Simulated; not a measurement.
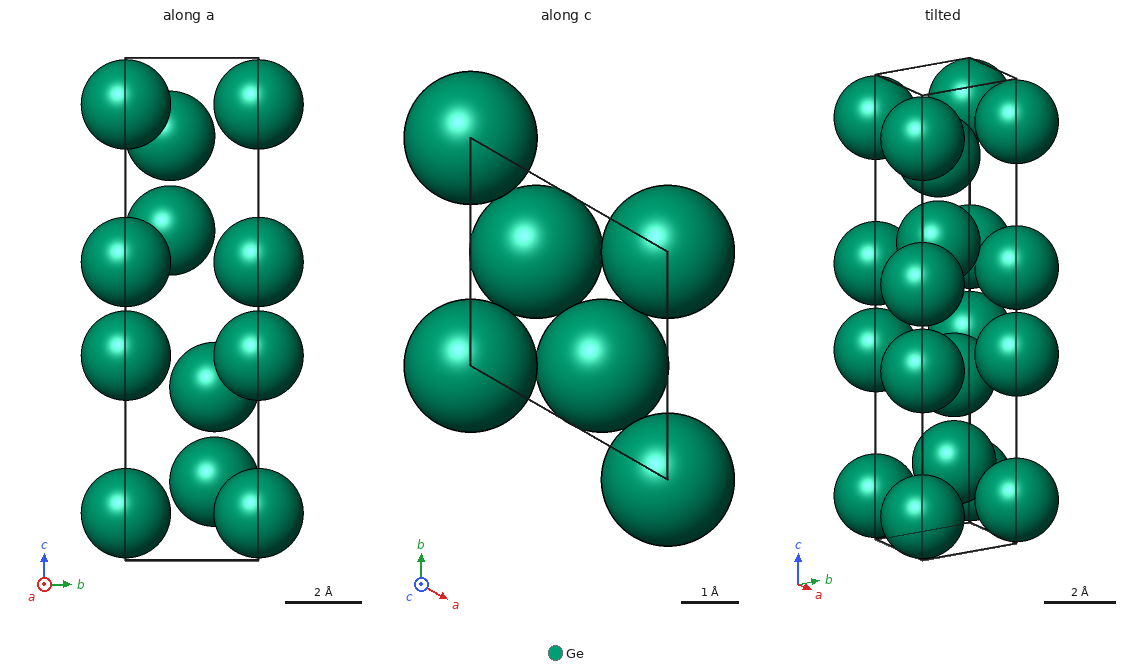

The image is a space-filling drawing of a crystal, viewed along the a axis, along the c axis and slightly off an axis. The frame is the conventional unit cell; atoms at its boundary are shown with their periodic copies.

State composition, symmetry and coordination.

The element is germanium. Its lattice is primitive hexagonal, its space group P6_3/mmc (No. 194). The cell holds eight atoms. Each Ge has four Ge in a tetrahedral arrangement at about 2.5 Å.

The cell started as a structure listed in the Materials Project. Atoms and cell were optimised with DFT PBE, scalar-relativistic, plane waves, PAW.

Time and hardware: the PBE cell relaxation behind this (8 atoms in its input) took 76 s of wall time on 2 threads (processor not recorded). The program was a development build.
